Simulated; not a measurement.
## A point defect in Al2GaN3: an electron-density study

Supercell: a = 6.26 Å, b = 8.28 Å, c = 10.59 Å, α = 73.79°, β = 81.50°, γ = 79.10°.

Method: DFT PBE, scalar-relativistic, plane waves, PAW.

Core electrons are frozen (PAW), so the maps are meaningful between the atoms, not at the nuclei.

Part 1: The defect

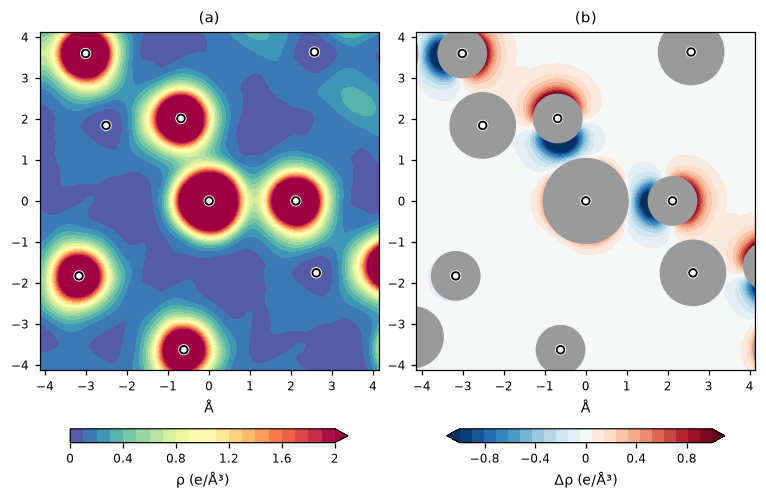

A point defect in Al2GaN3, in a 48-site supercell (relaxed): (a) valence pseudo-density and (b) its difference from the perfect crystal, on a plane through the defect site (centre) and two of its neighbours; periodic copies of the defect may show near the edges. Circles mark nuclei; grey discs cover the cores in (b).

Host space group Cm; k mesh 2×2×1, Gaussian smearing of 0.05 eV; spin-polarised. The host cell comes from a database of computed structures, not from a measurement. Periodic copies of the defect are only 6.3 Å apart, so its states may overlap. The defect started at one place with small seeded moments; other sites and spin states weren't tried.

Which defect is it: a nitrogen vacancy, interstitial H or Y on an aluminium site?

Y on an aluminium site: the site holds an atom whose density differs from that of its host twins. Counted by group, the number of valence electrons is unchanged (the map also holds the semicore shells that the PAW files keep).

Part 2: States near the Fermi level

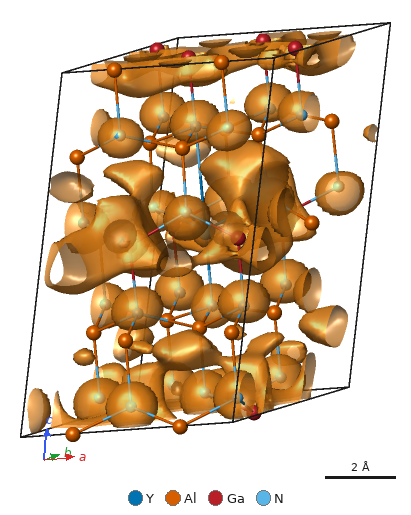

Y on an aluminium site in Al2GaN3 (48-site supercell, relaxed). Density of the Kohn–Sham states between +1.56 and +2.17 eV from the Fermi level (set midway between the highest filled and lowest empty level), scaled to one electron: orange surface at 0.003 1/Å³, in the supercell (defect at the centre) seen slightly off an axis.

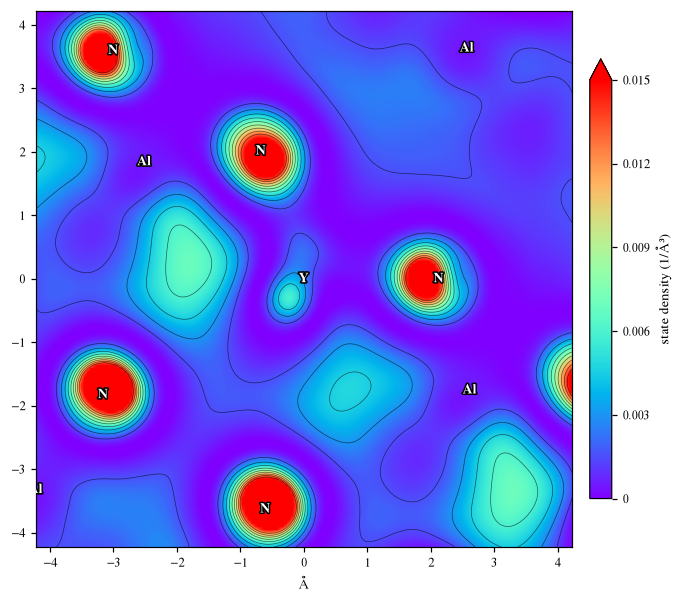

Also shown: a map on a plane through the defect site (centre) and two of its neighbours; periodic copies of the defect may show near the edges.

Describe this state.

The state is spread over much of the cell: about 10 % lies on the five atoms within 2.2 Å of the site, out of 48.
- Shares are sums over atomic cells sized by the Bader volumes.
- Projected on a minimal set of atomic orbitals, a measure other than the cells, its character is N 2s (45 %), Ga 4s (20 %) and Al 3s (20 %).
- The window holds 0.5 one-electron states a cell.
- The perfect supercell's gap on this k mesh is 3.3 eV (semilocal functionals narrow gaps, and a coarse mesh can miss the band edges).

Part 3: Changing the charge

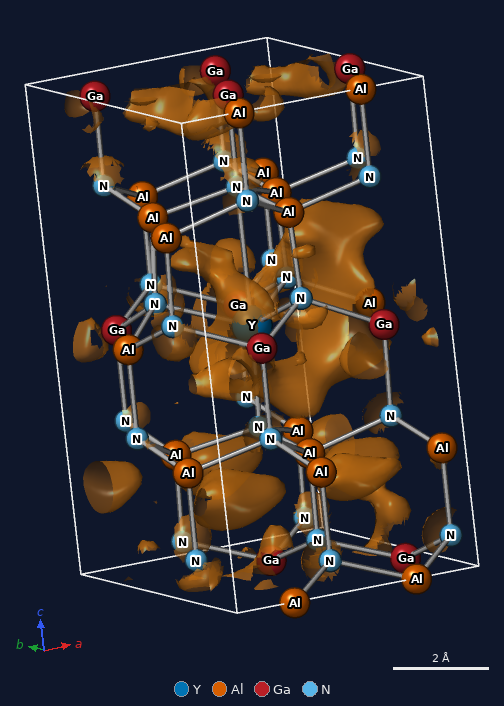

Y on an aluminium site in Al2GaN3 (48-site supercell, charge −1 at the neutral defect's positions). Change of density from the neutral defect, for each electron added, positive where density is gained: orange surfaces at +0.004, none at −0.004 1/Å³, in the supercell (defect at the centre) seen slightly off an axis (the regions close to the nuclei are left out). Cores are masked to 1.0 Å (Y), 0.8 Å (Al), 0.8 Å (Ga) and 0.6 Å (N).

Host space group Cm; k mesh 2×2×1, Gaussian smearing of 0.05 eV; spin-polarised; the charge is compensated by a uniform background, with no correction for the cell's size. The host cell comes from a database of computed structures, not from a measurement. Periodic copies of the defect are only 6.3 Å apart, so its states may overlap. The defect started at one place with small seeded moments; other sites and spin states weren't tried.

Where does the charge come from or go?

The map is the change of the whole density, so it holds the host's screening as well as the carrier: about 10 % of it stands above the even share that like atoms far from the site hold, and about 15 % lies on the five atoms within 2.2 Å of the site, out of 48.
Shares are sums over atomic cells sized by the Bader volumes.
Neither charge state keeps a moment in this calculation; in the one with an odd electron count both spins share partly filled bands, which isn't shown to be the ground state.
The charged cell has no gap at its Fermi level and the moment changes by less than the charge: the charge is exchanged largely with partly filled bands or levels, so in this small cell it isn't a clean charge state of the defect, whatever the isolated defect does.

Run times: 2.6 min (neutral defect), 6.1 s (perfect supercell), 62 s (state densities) and 3 min (charged defect), on 4 threads of Arm Neoverse V2, with other jobs on the host.
